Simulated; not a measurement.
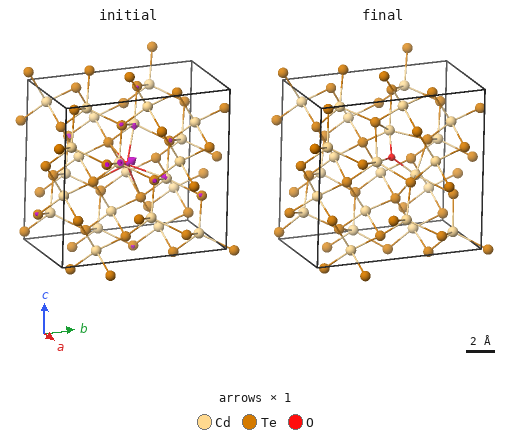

The structure of a defect cell of composition Cd$_{24}$Te$_{24}$O before (left) and after (right) a relaxation, at one scale. The purple arrows give the displacements, at their true length.

Style: ball-and-stick. Shown: the cell of the calculation (origin shifted), slightly off an axis.

Case: O interstitial, charge +0, atoms relaxed at the host's cell.

The calculation used DFT PBE, scalar-relativistic, plane waves, PAW. (plane-wave cutoff 420 eV; k-point mesh 2 × 2 × 2; occupations gaussian; smearing width 0.01 eV; mesh shifted by (0.5, 0.5, 0.5); no spin polarisation; atoms relaxed in a fixed cell; force threshold 0.025 eV/Å; at most 45 steps)

Q: Summarise the run.

A: The run was cut off at its time limit before it had confirmed the relaxation, so the last structure need not be the relaxed one. The largest move is that of the O atom, 1.08 Å along [1 1 1]. Largest moves by element: O 1.08 Å, Cd 0.52 Å, Te 0.29 Å. The cell doesn't change. Some distances before and after: Cd–O 3.058 → 2.204 Å, O–Te 3.058 → 3.787 Å, Cd–Te 2.866 → 3.109 Å, Cd–Te 2.866 → 2.918 Å. Among the angles between lasting bonds that change: Cd–Te–Cd 109.3° → 81.2°, Te–Cd–Te 109.3° → 123.7°, Te–Cd–Te 109.3° → 96.5°. Over 9 geometry steps the energy falls by 1.247 eV per cell of the calculation. Largest force component: 0.39 eV/Å at the start, 0.051 eV/Å at the end. The run took 23 min on 4 threads of Intel(R) Xeon(R) Platinum 8488C (Sapphire Rapids), on a shared host, peak memory 7.2 GiB.
